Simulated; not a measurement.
A structure file:

```
CELL_PARAMETERS angstrom
4.18642 0.00000 0.00000
0.00000 4.18642 0.00000
0.00000 0.00000 4.18642
ATOMIC_POSITIONS crystal
Tl 0.00000 0.00000 0.00000
I 0.50000 0.50000 0.50000
```

Q: Interpret the file: composition, symmetry and coordination.

A: Formula: TlI. Space group: Pm-3m (No. 221). Lattice: primitive cubic. Prototype: caesium chloride (CsCl, B2) type. Counting shared atoms by their share gives 1 Tl, 1 I, or 2 atoms. The coordination shell of Tl holds eight I in a cubic arrangement at 3.63 Å. Each I atom has eight Tl in a cubic arrangement at 3.63 Å around it. The bonds build a three-dimensional framework.

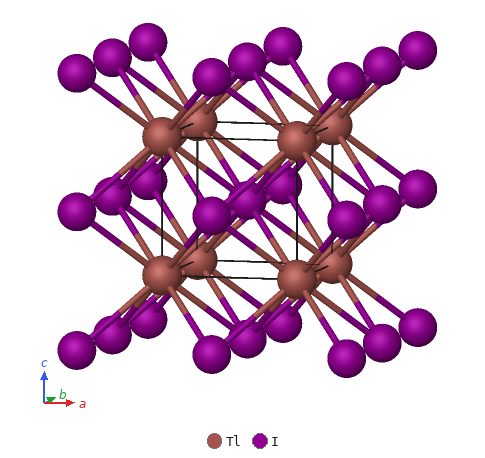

Crystal structure, ball-and-stick style, seen slightly off an axis. The frame is the conventional unit cell; atoms at its boundary are shown with their periodic copies. A few atoms beyond the faces are included. Colours: thallium brown, iodine pink.

It goes back to a structure as deposited in the Crystallography Open Database. Earlier steps of the study may have refined or changed the cell and positions. It was the input of a calculation with the program.

Run time: the HSE06 single point behind this (2 atoms in its input) took 20 s (wall time) on 4 threads of Arm Neoverse V1, with a peak memory of 1.1 GiB. Launch command: `dft run input.yaml --threads 4 --pin off --max-ram 4608MiB --backend cpu --events-out ev --progress --plain --runs-dir out`. The host was shared, and the program was a development build.
